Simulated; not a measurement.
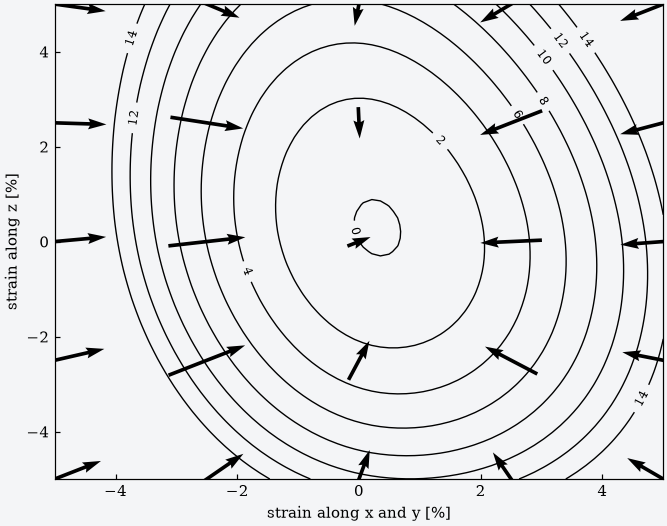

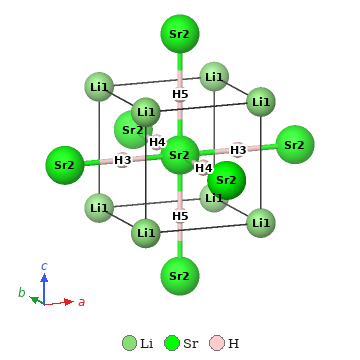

Energy landscape of SrLiH₃ (Pm-3m, No. 221; 5 atoms in the cell). The cell is strained homogeneously, by one strain along x and y and another along z, with fractional coordinates fixed (x, y and z along the cube axes). First axis: strain along x and y. Second axis: strain along z. Grid: 5 × 5 points. Points are written as (first, second). All energies are given in meV/atom relative to the lowest grid point. The reference cell is the one listed in the database, not relaxed at this level. These are results of DFT PBE, scalar-relativistic, plane waves, PAW, not measurements. Settings: cutoff 420 eV, k-mesh 6×6×6, gaussian smearing 0.05 eV, no spin polarisation.

The picture shows contour lines labelled in meV/atom (none above 14), arrows along the force (downhill), their lengths compressed. Between grid points the surface is interpolated. The second picture is the structure at the lowest point

What does the map say about the system?

The lowest grid point is at (0.0 %, 0.0 %). It is the only kind of minimum in the scanned range. The highest grid point, (−5.0 %, −5.0 %), lies 37.8 meV/atom above the lowest. Round the minimum the valley is somewhat tilted: raising strain along x and y shifts the best value of strain along z downwards (coupling k₁₂/√(k₁₁k₂₂) about 0.2). The gap on the k-mesh is 1.8 eV at the lowest point and runs from 1.4 to 2.0 eV over the map.

Grid values (meV/atom):

| strain along z ↓, strain along x and y → | −5.0 | −2.5 | 0.0 | 2.5 | 5.0 |
| --- | --- | --- | --- | --- | --- |
| 5.0 | 24.5 | 9.7 | 5.8 | 10.9 | 23.2 |
| 2.5 | 22.1 | 6.2 | 1.3 | 5.4 | 16.8 |
| 0.0 | 23.0 | 6.0 | 0.0 | 3.1 | 13.6 |
| −2.5 | 27.9 | 9.7 | 2.7 | 4.9 | 14.5 |
| −5.0 | 37.8 | 18.5 | 10.5 | 11.7 | 20.5 |
